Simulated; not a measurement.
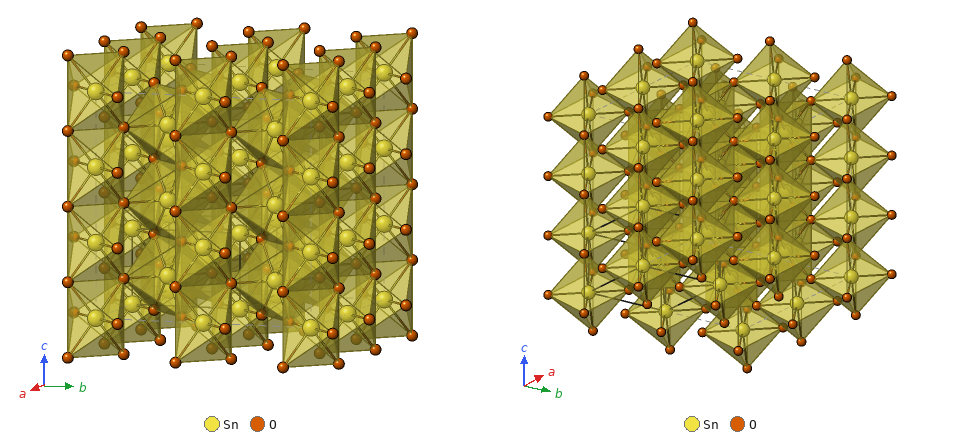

Polyhedra are drawn about Sn (bonds: O–Sn below 2.4 Å); other atoms are plain spheres. Two views of the same piece.

SnO2 (space group P4_2/mnm, No. 136). Coordinates: coordinates from a relaxation with DFT, PBE, plane waves, PAW.

Q: What figure surrounds each Sn atom, and what does it share with the other drawn polyhedra?

A: Sn: SnO6 octahedron, sharing corners with eight neighbours and edges with two neighbours.

Q: What is the connectivity of the polyhedra: isolated, groups, chains, layers or framework?

A: They form a three-dimensional framework of corner- and edge-sharing octahedra.

Timing: the PBE relaxation behind this (6 atoms in its input) took 23 s (wall time) on 2 threads of AMD EPYC 7R13 (Zen 3), with a peak memory of 0.44 GiB. The host was shared with other jobs. The program was a development build.
